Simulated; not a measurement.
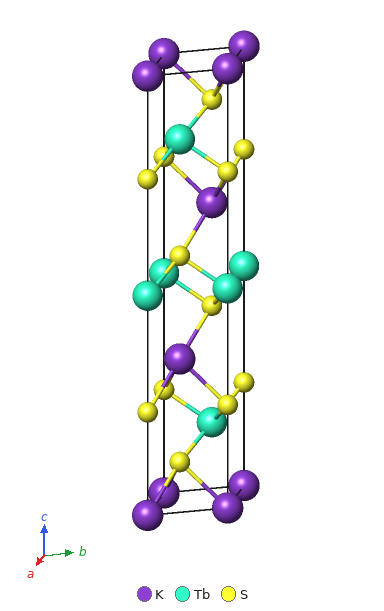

The image is a ball-and-stick drawing of a crystal, viewed slightly off an axis. One conventional unit cell is framed, with atoms on its boundary repeated.

Cell parameters: a = 4.029 Å, b = 4.029 Å, c = 21.760 Å, α = 90.00°, β = 90.00°, γ = 120.00°.

Bond cut-offs: K–S up to 3.99 Å, S–Tb up to 3.47 Å (cut-off distances).

**What composition does the cell have?**

KTbS2. The cell holds 3 K, 3 Tb, 6 S, counting shared atoms by their share.

**To which lattice type does it belong?**

Rhombohedral (trigonal R) lattice; the crystal system is trigonal.

**Which prototype does it follow?**

Α-NaFeO₂ type.

**Is the bonded network molecular, chain-like, layered or three-dimensional?**

With all bonds counted the structure is a three-dimensional framework. Leaving out the bonds to K, what remains is TbS2 layers parallel to (001).

Provenance: a measured structure from the Crystallography Open Database, scaled to 98.3 % of the listed volume; not relaxed. A calculation with the program used it as input.

Cost: the run behind this (8 atoms in its input) needed 1.9 min on one thread (processor not recorded). The program was a development build.
